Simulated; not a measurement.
# Te₄Mo₃: what the electrons do

Space group R-3; the calculation finds a residual pressure of about 3 GPa at this fixed cell.

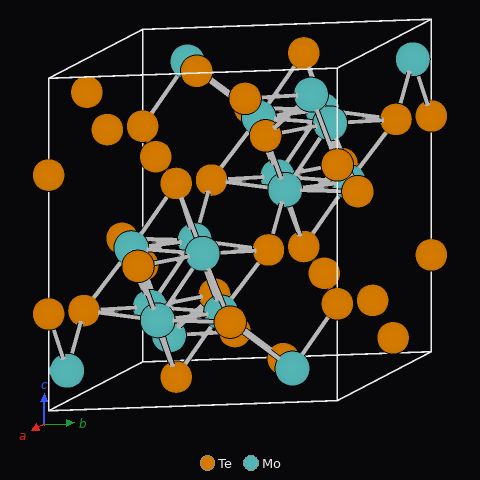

The conventional cell.

```xyz
42
Lattice="10.1790 0.0000 0.0000 -5.0895 8.8153 0.0000 0.0000 0.0000 11.6740" Properties=species:S:1:pos:R:3 pbc="T T T"
Te    0.0000    0.0000    3.3985
Te    5.0896    2.9384    7.2898
Te   -0.0001    5.8769   11.1812
Te    5.0896    2.9384    0.4928
Te   -0.0001    5.8769    4.3842
Te    0.0000    0.0000    8.2755
Te    6.4070    0.0176    2.8834
Te    1.3175    2.9560    6.7747
Te    6.4069    5.8945   10.6661
Te    6.9602    5.5398    2.8834
Te    1.8708    8.4782    6.7747
Te    1.8707    2.6014   10.6661
Te    1.9013    3.2579    2.8834
Te   -3.1882    6.1963    6.7747
Te    6.9907    0.3195   10.6661
Te   -1.3174    2.9208    1.0079
Te    3.7720    5.8592    4.8993
Te   -1.3175    8.7976    8.7906
Te    3.2188    6.2139    1.0079
Te    3.2187    0.3371    4.8993
Te   -1.8707    3.2755    8.7906
Te   -1.9012    8.4958    1.0079
Te    8.2777    2.6190    4.8993
Te    3.1882    5.5574    8.7906
Mo    8.6282    0.1530    1.1543
Mo    3.5388    3.0914    5.0456
Mo   -1.5508    6.0299    8.9370
Mo    5.7324    7.3957    1.1543
Mo    5.7324    1.5189    5.0456
Mo    0.6428    4.4574    8.9370
Mo    0.9079    1.2665    1.1543
Mo    5.9975    4.2049    5.0456
Mo    0.9079    7.1434    8.9370
Mo    6.6403    2.7854    2.7370
Mo    1.5507    5.7238    6.6284
Mo   -3.5387    8.6622   10.5197
Mo    4.4467    4.3579    2.7370
Mo   -0.6429    7.2964    6.6284
Mo   -0.6429    1.4195   10.5197
Mo    4.1816    1.6719    2.7370
Mo   -0.9080    4.6104    6.6284
Mo    4.1816    7.5488   10.5197
```

The calculation used DFT PBE, scalar-relativistic, plane waves, PAW.

Core electrons are frozen (PAW), so the maps are meaningful between the atoms, not at the nuclei.

## 1. Bonding charge

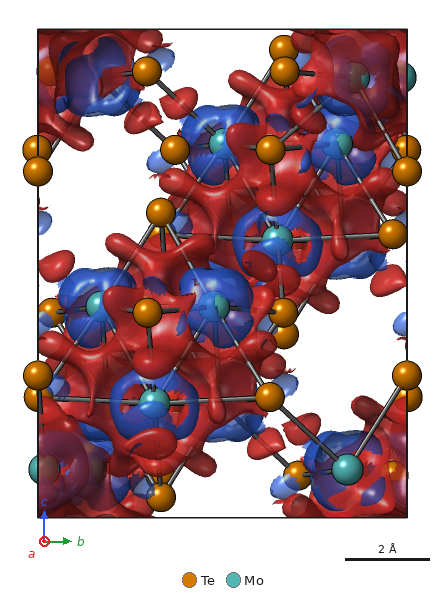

*Density of the crystal less the sum of free-atom densities: red surfaces at +0.04 and blue ones at −0.04 e/Å³, in the conventional cell seen along the a axis (the regions close to the nuclei are left out). Cores are masked to 0.9 Å (Te) and 1.0 Å (Mo).*

Q: Describe the bonding charge.

A: Mo–Mo (2.70 Å): Δρ is +0.13 e/Å³ at the midpoint, where it peaks: a build-up of bond charge.
- Mo–Te (2.72 Å): Δρ is +0.05 e/Å³ at the midpoint.
- Over the whole cell, outside the masked cores, the largest gain, 0.13 e/Å³, lies 1.3 Å from a molybdenum nucleus, and the largest loss lies at the edge of the masked core of Mo.
- In all about 0.26 e an atom is rearranged against the free atoms.
- Bader charges: Te −0.38 to −0.31 and Mo +0.48 e.

## 2. One group of states

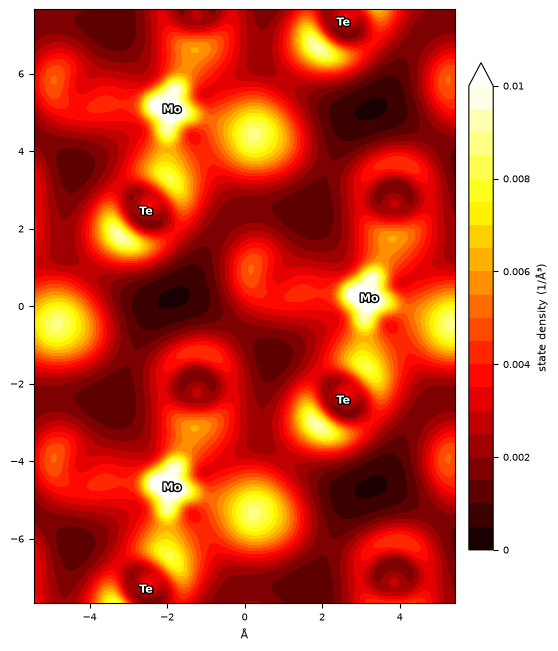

Density of the Kohn–Sham states from −5.2 to −3.5 eV about the Fermi level (the lower third of the occupied valence band), scaled to one electron a cell: a map on the (101) plane of the conventional cell.

Q: What is the character of these states?

A: Löwdin projections on the PAW files' atomic orbitals give Te 5p (60 %) and Mo 4d (35 %).
In space (atomic cells sized by Bader volumes) the density divides as Te about 70 % and Mo about 30 %.

## 3. Moving an atom

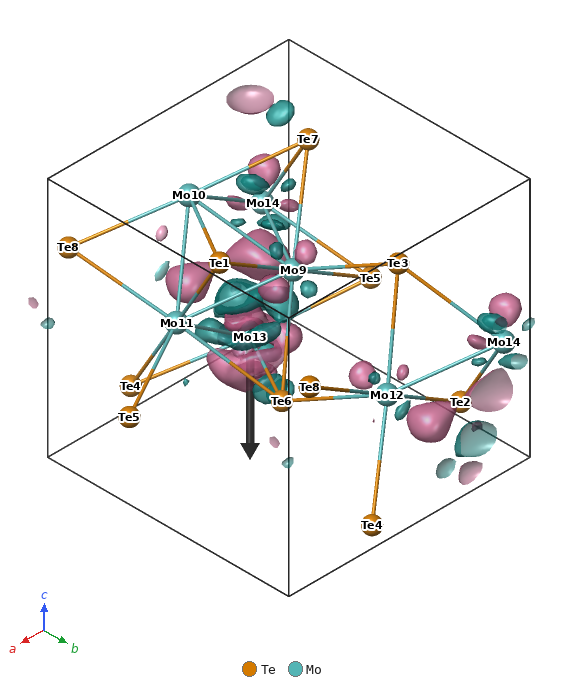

*Mo13 was moved by 0.15 Å along [1 1 −2] in the axes of the cell drawn (arrow, not to scale). Change of the density less the rigid motion of the neutral atom's own density: teal surfaces at +0.015 and pink ones at −0.015 e/Å³, in the cell of the calculation (origin moved) seen along [111].*

Q: Describe the electronic response.

A: About 0.32 e is rearranged in the cell. Outside the cores the largest gain, 0.09 e/Å³, lies 1.1 Å from a molybdenum nucleus, and the largest loss lies at the edge of the masked core of Mo.

Q: What restoring force does the calculation give for this move?

A: The force on it changes by 1.73 eV/Å along the move, against it: a stiffness of about 12 eV/Å² for this sublattice shift.

## 4. Change of volume

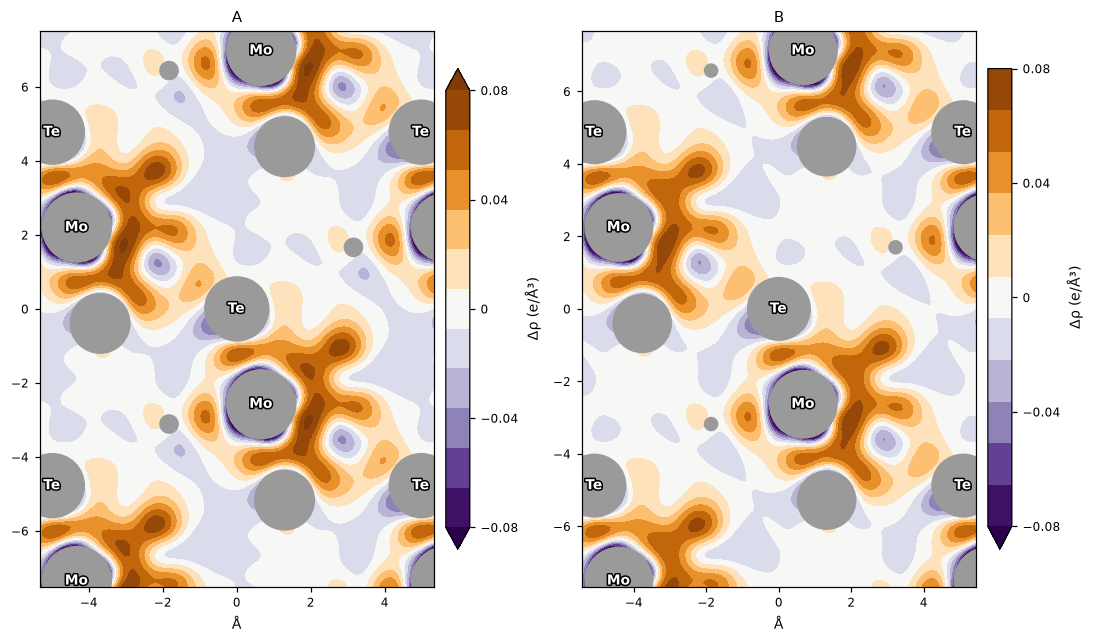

Te₄Mo₃: deformation density on the (011̄) plane of the conventional cell at two volumes, with the same fractional coordinates and one colour scale. Grey discs cover the cores. Panel A has 94 % of the volume of panel B.

Q: How do bonds, bonding charge and pressure respond to this change of volume?

A: From B to A, Mo–Te goes from 2.72 to 2.66 Å, and Δρ at its midpoint stays at +0.05 e/Å³.
The pressure is 3 GPa in B and 11 GPa in A.
Bader charges in B: Te −0.38 to −0.31 and Mo +0.48 e; in A: Te −0.36 to −0.29 and Mo +0.46 e.
The rearranged charge is 0.26 e an atom in B and 0.26 e in A.
The scaled cell isn't relaxed: forces reach 1.3 eV/Å.

## 5. Putting it together

The two pressures give a mean stiffness −ΔP/Δln V of about 132 GPa over this range, with the atoms held at their fractional positions.

Cost: 4 timed runs behind this (inputs of 14 atoms) needed 17 to 94 s of wall time each, on 4 threads of Intel Xeon 6975P-C (Granite Rapids). Launch command: `dft run input.yaml --threads 4 --pin off --max-ram 8192MiB --backend cpu --events-out ev --progress --plain --runs-dir out`. The hosts were shared with other jobs. The program was a development build.
